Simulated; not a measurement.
Consider W₂N.

The calculation's input:

```
crystal:
  lattice:
    - [-2.802464312, 0.0, 0.0]
    - [-1.401232156, -2.4270052874, 0.0]
    - [0.0, 0.0, 18.4516838862]
  atoms:
    - { symbol: W, position: [0.0, 0.0, 0.695998885] }
    - { symbol: W, position: [0.0, 1.0, 0.5523683483] }
    - { symbol: W, position: [0.3333333333, 0.3333333333, 0.8724740216] }
    - { symbol: W, position: [0.6666666667, 0.6666666667, 0.3758932116] }
    - { symbol: W, position: [0.3333333333, 0.3333333333, 0.0733535391] }
    - { symbol: W, position: [0.6666666667, 0.6666666667, 0.2292092898] }
    - { symbol: "N", position: [1.0, 0.0, 0.1512814145] }
    - { symbol: "N", position: [0.3333333333, 0.3333333333, 0.7667011443] }
    - { symbol: "N", position: [0.6666666667, 0.6666666667, 0.4816660889] }
basis:
  ecutwfc: 420
kpoints:
  mp_grid: { grid: [16, 16, 3] }
hamiltonian:
  xc: pbesol
scf:
  occupations: { method: gaussian, width: 0.15 }
output:
  forces: true
  stress: true
  eigenvalues: true
  write_density: true
  write_potential: true
  elf: true
  volumetric_format: npy
```

Command:

```sh
dft run input.yaml --threads 2 --pin off --max-ram 5120MiB --backend cpu --events-out ev --progress --plain --runs-dir out
```

Below, planes, directions and counts refer to the conventional cell (a = 2.80 Å, b = 2.80 Å, c = 18.45 Å, α = 90.00°, β = 90.00°, γ = 120.00°).

Space group P3m1; a cell that goes back to a database of computed crystals (as listed there, or changed since), not necessarily the ambient phase; not relaxed (largest force 1.1 eV/Å); computed pressure about −4 GPa in this cell; computed without spin polarisation.

All numbers below come from DFT PBEsol, scalar-relativistic, plane waves, PAW.

> What will maps of the valence pseudo-density and electron localisation function show?

W–N (1.95 Å): the density is about 1.1 e/Å³ at the midpoint; the ELF peaks at about 0.85 in the valence shell of N, 0.6 Å from its nucleus, and drops to about 0.35 between the two atoms.
W–W (2.71 Å): ρ is about 0.49 e/Å³ halfway; the ELF reaches about 0.55 near the midpoint.
W–W (2.80 Å): ρ is about 0.4 e/Å³ halfway; the ELF is about 0.40 at the midpoint.

> Does the calculation give a band gap?

It has no gap at the Fermi level in this calculation; for some compounds with open d or f shells that is a failure of the functional, or of the magnetic order tried, and not a property.

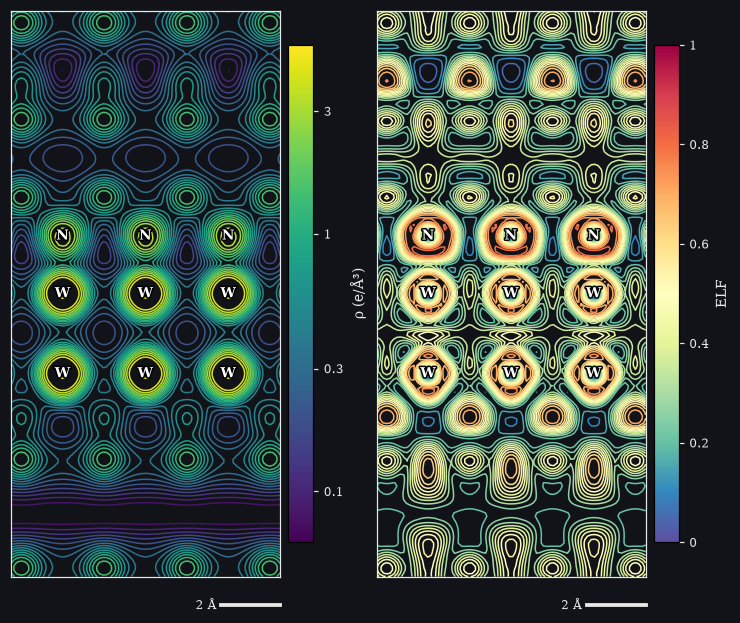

Computed valence pseudo-density and electron localisation function on the (100) plane of the conventional cell, in this order. Atoms just off the plane (W, 0.8 Å away and N, 0.8 Å away) can leave unmarked features too.

Core electrons are frozen (PAW), and the valence fields are smoothed inside the atomic spheres.

The PBEsol single point behind this (9 atoms in its input) took 24 s of wall time on 2 threads of Intel Xeon Platinum 8488C (Sapphire Rapids), with a peak memory of 0.69 GiB. The host was shared, and the program was a development build.
